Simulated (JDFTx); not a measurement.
## PbF2: geometry relaxation (part 1 of 2)

System: PbF2 (Fm-3m, 3 atoms in the cell).
Method: Kohn-Sham DFT of a periodic cell, r2SCAN, SG15-PBE-1.2, no spin polarisation (JDFTx 1.7.0 (patched build)).

The structure derives from an entry of the Crystallography Open Database.

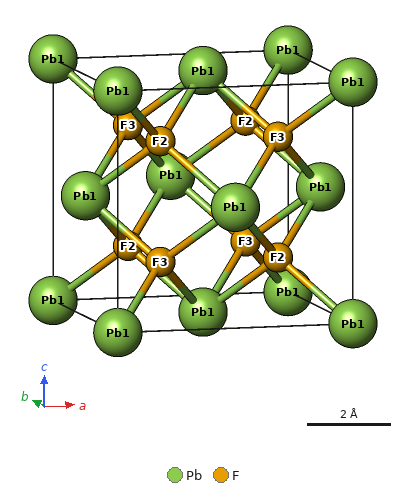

Figure 1. The input geometry (ball-and-stick view of the cell 4 times as large as that of the calculation, set on its symmetry axes, seen slightly off an axis; atoms are numbered from 1 in the order of the input). An atom can appear more than once, as a periodic image. Near neighbours in the periodic cell (some may lie outside the picture): Pb has 8 F at 2.57 Å; F has 4 Pb at 2.57 Å.

## Key numbers

```csv
quantity,value
outcome,converged
space group (tolerance 0.01 Å),Fm-3m (225)
electrons treated,28
free energy,−2830.8500 eV
gap on the k-point mesh,5.11 eV
pressure,0.00 GPa
final volume,50.93 Å³
largest force (length of the vector) at the end,under 0.001 eV/Å
final cell,"a = 4.161 Å, b = 4.161 Å, c = 4.161 Å, α = 60.00°, β = 60.00°, γ = 60.00°"
hardware,"2 threads of Arm Neoverse V1, 24 GiB of memory available, shared host"
```

## Remarks

Points of doubt noted for this run: coarse mesh; metagga forces on grid. Spin–orbit coupling is left out, which matters for Pb.

## Input
```
lattice Face-Centered Cubic 11.2010114530
coords-type Lattice
ion Pb     0.0000000000     0.0000000000     0.0000000000 1
ion F      0.7500000000     0.7500000000     0.7500000000 1
ion F      0.2500000000     0.2500000000     0.2500000000 1

ion-species pseudo/Pb.upf
ion-species pseudo/F.upf
elec-cutoff 50 400
elec-ex-corr mgga-x-r2scan mgga-c-r2scan
kpoint-folding 5 5 5
elec-smearing Fermi 0.0018374661
elec-n-bands 21
electronic-SCF nIterations 100 energyDiffThreshold 1e-09
electronic-minimize nIterations 30 energyDiffThreshold 1e-7
forces-output-coords Cartesian
lattice-minimize nIterations 40 energyDiffThreshold 1e-6

dump-name run.$VAR
dump End Ecomponents EigStats BandEigs Kpoints Forces Stress ElecDensity KEdensity
```

Command:
```bash
jdftx -c 2 -i PbF2.in -o PbF2.out
```

## What the program printed
```
*************** JDFTx 1.7.0 (patched build) ***************

Input parsed successfully to the following command list (including defaults):
[... the input with its defaults ...]

---------- Setting up symmetries ----------

Found 48 point-group symmetries of the bravais lattice
Found 48 space-group symmetries with basis
Applied RMS atom displacement 0 bohrs to make symmetries exact.

---------- Initializing the Grid ----------
R =
[            0      5.60051      5.60051  ]
[      5.60051            0      5.60051  ]
[      5.60051      5.60051            0  ]
unit cell volume = 351.327
G =
[  -0.560948   0.560948   0.560948  ]
[   0.560948  -0.560948   0.560948  ]
[   0.560948   0.560948  -0.560948  ]
Minimum fftbox size, Smin = [  72  72  72  ]
Chosen fftbox size, S = [  72  72  72  ]

---------- Initializing tighter grid for wavefunction operations ----------
R =
[            0      5.60051      5.60051  ]
[      5.60051            0      5.60051  ]
[      5.60051      5.60051            0  ]
unit cell volume = 351.327
G =
[  -0.560948   0.560948   0.560948  ]
[   0.560948  -0.560948   0.560948  ]
[   0.560948   0.560948  -0.560948  ]
Minimum fftbox size, Smin = [  52  52  52  ]
Chosen fftbox size, S = [  54  54  54  ]

---------- Exchange Correlation functional ----------
Initialized LibXC exchange functional 'Re-regularized SCAN exchange by Furness et al'
Initialized LibXC correlation functional 'Re-regularized SCAN correlation by Furness et al'

---------- Setting up pseudopotentials ----------
Width of ionic core gaussian charges (only for fluid interactions / plotting) set to 0

Reading pseudopotential file 'pseudo/Pb.upf':
  'Pb' pseudopotential, 'PBE' functional
  Generated using ONCVPSP code by D. R. Hamann
  14 valence electrons, 0 orbitals, 8 projectors, 602 radial grid points, with lMax = 3
  Core radius for overlap checks: 3.09 bohrs.

Reading pseudopotential file 'pseudo/F.upf':
  'F' pseudopotential, 'PBE' functional
  Generated using ONCVPSP code by D. R. Hamann
  7 valence electrons, 0 orbitals, 4 projectors, 602 radial grid points, with lMax = 1
  Core radius for overlap checks: 1.46 bohrs.

Initialized 2 species with 3 total atoms.

Folded 1 k-points by 5x5x5 to 125 k-points.

---------- Setting up k-points, bands, fillings ----------
Reduced to 10 k-points under symmetry.
Computing the number of bands and number of electrons
Calculating initial fillings.
nElectrons:  28.000000   nBands: 21   nStates: 10

----- Setting up reduced wavefunction bases (one per k-point) -----
average nbasis = 5930.408 , ideal nbasis = 5932.814

---------- Setting up ewald sum ----------
Optimum gaussian width for ewald sums = 2.377438 bohr.
Real space sum over 1331 unit cells with max indices [  5  5  5  ]
Reciprocal space sum over 3375 terms with max indices [  7  7  7  ]

---------- Allocating electronic variables ----------
Initializing wave functions:  (No orbitals for LCAO)  bandwidth-limited random numbers

--------- Lattice Minimization ---------

Setting the auxilliary hamiltonian equal to the subspace hamiltonian.

-------- Electronic minimization -----------
Will mix electronic and kinetic density at each iteration.
	FillingsUpdate:  mu: +0.956223289  nElectrons: 28.000000
	FillingsUpdate:  mu: -0.381567527  nElectrons: 28.000000
SCF: Cycle:  0   F: -96.409539104219519   dF: -3.220e+01   |Residual|: 6.339e+00   |deigs|: 1.367e+00
	FillingsUpdate:  mu: -0.200000000  nElectrons: 28.000000
SCF: Cycle:  1   F: -100.559147044188947   dF: -4.150e+00   |Residual|: 1.109e+01   |deigs|: 2.701e-01
	FillingsUpdate:  mu: -0.400000000  nElectrons: 28.000000
SCF: Cycle:  2   F: -98.647939473562815   dF: +1.911e+00   |Residual|: 1.861e+01   |deigs|: 3.390e-01
	FillingsUpdate:  mu: +0.852385881  nElectrons: 28.000000
SCF: Cycle:  3   F: -89.419493086140690   dF: +9.228e+00   |Residual|: 1.304e+01   |deigs|: 1.758e+00
	FillingsUpdate:  mu: -15.456068254  nElectrons: 28.000000
SCF: Cycle:  4   F: +257.310101260016324   dF: +3.467e+02   |Residual|: 5.352e+01   |deigs|: 3.709e+01
	FillingsUpdate:  mu: -18.876970964  nElectrons: 28.000000
SCF: Cycle:  5   F: +410.134403492439674   dF: +1.528e+02   |Residual|: 7.508e+01   |deigs|: 2.113e+01
	FillingsUpdate:  mu: -122.988800168  nElectrons: 28.000000
SCF: Cycle:  6   F: +533.096241110205938   dF: +1.230e+02   |Residual|: 1.279e+02   |deigs|: 1.757e+02
	FillingsUpdate:  mu: -569.873742556  nElectrons: 28.000000
SCF: Cycle:  7   F: +698.337956710396270   dF: +1.652e+02   |Residual|: 1.329e+02   |deigs|: 3.789e+02
	FillingsUpdate:  mu: -263.989019646  nElectrons: 28.000000
SCF: Cycle:  8   F: +629.181418579606770   dF: -6.916e+01   |Residual|: 1.485e+02   |deigs|: 3.112e+02
	FillingsUpdate:  mu: -1223347.070989436  nElectrons: 28.000000
SCF: Cycle:  9   F: +700.097821030090358   dF: +7.092e+01   |Residual|: 1.329e+02   |deigs|: 1.431e+06
	FillingsUpdate:  mu: -211.732340302  nElectrons: 28.000000
SCF: Cycle: 10   F: +684.500019647616114   dF: -1.560e+01   |Residual|: 1.306e+02   |deigs|: 1.431e+06
	FillingsUpdate:  mu: +4.804834040  nElectrons: 28.000000
SCF: Cycle: 11   F: +37.153634057919838   dF: -6.473e+02   |Residual|: 1.187e+01   |deigs|: 2.254e+02
	FillingsUpdate:  mu: +1.081368862  nElectrons: 28.000000
SCF: Cycle: 12   F: -67.198755996435310   dF: -1.044e+02   |Residual|: 7.084e+00   |deigs|: 3.678e+00
	FillingsUpdate:  mu: -0.209343368  nElectrons: 28.000000
SCF: Cycle: 13   F: -97.615766530212170   dF: -3.042e+01   |Residual|: 5.450e+00   |deigs|: 1.403e+00
	FillingsUpdate:  mu: -0.100000000  nElectrons: 28.000000
SCF: Cycle: 14   F: -101.011180724968582   dF: -3.395e+00   |Residual|: 1.028e+01   |deigs|: 2.012e-01
	FillingsUpdate:  mu: -0.100000000  nElectrons: 28.000000
SCF: Cycle: 15   F: -100.410585969658570   dF: +6.006e-01   |Residual|: 1.250e+01   |deigs|: 5.320e-02
	FillingsUpdate:  mu: -0.100000000  nElectrons: 28.000000
SCF: Cycle: 16   F: -100.004630127260825   dF: +4.060e-01   |Residual|: 1.349e+01   |deigs|: 8.994e-03
	FillingsUpdate:  mu: -0.100000000  nElectrons: 28.000000
SCF: Cycle: 17   F: -100.156783761942222   dF: -1.522e-01   |Residual|: 1.304e+01   |deigs|: 3.928e-02
	FillingsUpdate:  mu: -0.100000000  nElectrons: 28.000000
SCF: Cycle: 18   F: -100.588427781475417   dF: -4.316e-01   |Residual|: 1.208e+01   |deigs|: 5.967e-02
	FillingsUpdate:  mu: -0.100000000  nElectrons: 28.000000
SCF: Cycle: 19   F: -101.330756204546333   dF: -7.423e-01   |Residual|: 1.068e+01   |deigs|: 1.004e-01
	FillingsUpdate:  mu: -0.100000000  nElectrons: 28.000000
SCF: Cycle: 20   F: -102.099114563819171   dF: -7.684e-01   |Residual|: 9.501e+00   |deigs|: 1.133e-01
	FillingsUpdate:  mu: -0.100000000  nElectrons: 28.000000
SCF: Cycle: 21   F: -102.189241644707337   dF: -9.013e-02   |Residual|: 1.014e+01   |deigs|: 2.708e-02
	FillingsUpdate:  mu: -0.100000000  nElectrons: 28.000000
SCF: Cycle: 22   F: -102.140683899712670   dF: +4.856e-02   |Residual|: 1.058e+01   |deigs|: 7.709e-03
	FillingsUpdate:  mu: +0.205230522  nElectrons: 28.000000
SCF: Cycle: 23   F: -103.924215917004531   dF: -1.784e+00   |Residual|: 4.676e+00   |deigs|: 3.362e-01
	FillingsUpdate:  mu: +0.204378712  nElectrons: 28.000000
SCF: Cycle: 24   F: -103.952048161003603   dF: -2.783e-02   |Residual|: 4.803e+00   |deigs|: 2.040e-02
	FillingsUpdate:  mu: +0.207731396  nElectrons: 28.000000
SCF: Cycle: 25   F: -103.971093981061685   dF: -1.905e-02   |Residual|: 4.685e+00   |deigs|: 3.757e-02
	FillingsUpdate:  mu: +0.164889424  nElectrons: 28.000000
SCF: Cycle: 26   F: -103.843827496965844   dF: +1.273e-01   |Residual|: 5.783e+00   |deigs|: 4.004e-02
	FillingsUpdate:  mu: +0.213947999  nElectrons: 28.000000
SCF: Cycle: 27   F: -104.012128455945430   dF: -1.683e-01   |Residual|: 1.507e+00   |deigs|: 4.497e-02
	FillingsUpdate:  mu: +0.248819132  nElectrons: 28.000000
SCF: Cycle: 28   F: -104.028278180496187   dF: -1.615e-02   |Residual|: 9.118e-01   |deigs|: 2.833e-02
	FillingsUpdate:  mu: +0.235629997  nElectrons: 28.000000
SCF: Cycle: 29   F: -104.030896923852907   dF: -2.619e-03   |Residual|: 1.185e-01   |deigs|: 1.069e-02
	FillingsUpdate:  mu: +0.242838910  nElectrons: 28.000000
SCF: Cycle: 30   F: -104.031536083121324   dF: -6.392e-04   |Residual|: 3.146e-02   |deigs|: 6.516e-03
	FillingsUpdate:  mu: +0.240889997  nElectrons: 28.000000
SCF: Cycle: 31   F: -104.031573508366833   dF: -3.743e-05   |Residual|: 1.503e-02   |deigs|: 1.840e-03
	FillingsUpdate:  mu: +0.242609216  nElectrons: 28.000000
SCF: Cycle: 32   F: -104.031593985060042   dF: -2.048e-05   |Residual|: 5.324e-03   |deigs|: 1.596e-03
	FillingsUpdate:  mu: +0.242333862  nElectrons: 28.000000
SCF: Cycle: 33   F: -104.031595765125928   dF: -1.780e-06   |Residual|: 1.052e-03   |deigs|: 2.115e-04
	FillingsUpdate:  mu: +0.242392461  nElectrons: 28.000000
SCF: Cycle: 34   F: -104.031596008846776   dF: -2.437e-07   |Residual|: 1.234e-03   |deigs|: 1.808e-04
	FillingsUpdate:  mu: +0.242439850  nElectrons: 28.000000
SCF: Cycle: 35   F: -104.031596070361488   dF: -6.151e-08   |Residual|: 3.252e-04   |deigs|: 4.038e-05
	FillingsUpdate:  mu: +0.242466718  nElectrons: 28.000000
SCF: Cycle: 36   F: -104.031596079426919   dF: -9.065e-09   |Residual|: 2.681e-04   |deigs|: 3.365e-05
	FillingsUpdate:  mu: +0.242461612  nElectrons: 28.000000
SCF: Cycle: 37   F: -104.031596081255486   dF: -1.829e-09   |Residual|: 8.641e-05   |deigs|: 8.648e-06
	FillingsUpdate:  mu: +0.242461502  nElectrons: 28.000000
SCF: Cycle: 38   F: -104.031596081536591   dF: -2.811e-10   |Residual|: 1.738e-05   |deigs|: 7.264e-06
	FillingsUpdate:  mu: +0.242462267  nElectrons: 28.000000
SCF: Cycle: 39   F: -104.031596081600355   dF: -6.376e-11   |Residual|: 4.149e-06   |deigs|: 1.187e-05
SCF: Converged (|Delta E|<1.000000e-09 for 2 iters).

Setting wave functions to eigenvectors of Hamiltonian
# Lattice vectors:
R =
[            0      5.60051      5.60051  ]
[      5.60051            0      5.60051  ]
[      5.60051      5.60051            0  ]
unit cell volume = 351.327

# Strain tensor in Cartesian coordinates:
[            0            0            0  ]
[            0            0            0  ]
[            0            0            0  ]

# Stress tensor in Cartesian coordinates [Eh/a0^3]:
[  5.73151e-05            0            0  ]
[            0  5.73151e-05            0  ]
[            0            0  5.73151e-05  ]

# Ionic positions in lattice coordinates:
ion Pb   0.000000000000000   0.000000000000000   0.000000000000000 1
ion F   0.750000000000000   0.750000000000000   0.750000000000000 1
ion F   0.250000000000000   0.250000000000000   0.250000000000000 1

# Forces in Cartesian coordinates:
force Pb  -0.000000000000000   0.000000000000000   0.000000000000000 1
force F   0.000000000000000  -0.000000000000000  -0.000000000000000 1
force F  -0.000000000000000   0.000000000000000   0.000000000000000 1

# Energy components:
   Eewald =      -78.9706438645614242
       EH =       26.5713407141365430
     Eloc =      -69.5593929942329083
      Enl =      -25.3986827940696784
      Exc =      -16.0202650114774912
       KE =       59.3460478686046216
-------------------------------------
     Etot =     -104.0315960816003553
       TS =        0.0000000000000011
-------------------------------------
        F =     -104.0315960816003553

LatticeMinimize: Iter:   0  F: -104.031596081600355  |grad|_K:  4.943e-03

-------- Electronic minimization -----------
Will mix electronic and kinetic density at each iteration.
	FillingsUpdate:  mu: +0.242462267  nElectrons: 28.000000
	FillingsUpdate:  mu: +0.244006574  nElectrons: 28.000000
SCF: Cycle:  0   F: -104.031605095392990   dF: -1.143e-05   |Residual|: 2.832e-02   |deigs|: 9.587e-05
	FillingsUpdate:  mu: +0.243189477  nElectrons: 28.000000
SCF: Cycle:  1   F: -104.031618379609384   dF: -1.328e-05   |Residual|: 6.161e-03   |deigs|: 6.281e-04
	FillingsUpdate:  mu: +0.243207006  nElectrons: 28.000000
SCF: Cycle:  2   F: -104.031619699472344   dF: -1.320e-06   |Residual|: 2.489e-03   |deigs|: 2.111e-04
	FillingsUpdate:  mu: +0.243167311  nElectrons: 28.000000
SCF: Cycle:  3   F: -104.031619841997525   dF: -1.425e-07   |Residual|: 5.807e-04   |deigs|: 1.009e-04
	FillingsUpdate:  mu: +0.243165517  nElectrons: 28.000000
SCF: Cycle:  4   F: -104.031619855511138   dF: -1.351e-08   |Residual|: 1.421e-04   |deigs|: 1.869e-05
	FillingsUpdate:  mu: +0.243159870  nElectrons: 28.000000
SCF: Cycle:  5   F: -104.031619858463500   dF: -2.952e-09   |Residual|: 1.617e-04   |deigs|: 8.160e-06
	FillingsUpdate:  mu: +0.243161638  nElectrons: 28.000000
SCF: Cycle:  6   F: -104.031619858933254   dF: -4.698e-10   |Residual|: 4.712e-05   |deigs|: 6.805e-06
	FillingsUpdate:  mu: +0.243160950  nElectrons: 28.000000
SCF: Cycle:  7   F: -104.031619859024801   dF: -9.155e-11   |Residual|: 1.339e-05   |deigs|: 2.967e-06
SCF: Converged (|Delta E|<1.000000e-09 for 2 iters).

Setting wave functions to eigenvectors of Hamiltonian
LatticeMinimize: 	Wolfe criterion not satisfied: alpha: 1  (E-E0)/|gdotd0|: -0.973248  gdotd/gdotd0: 0.946747 (taking cubic step)
```
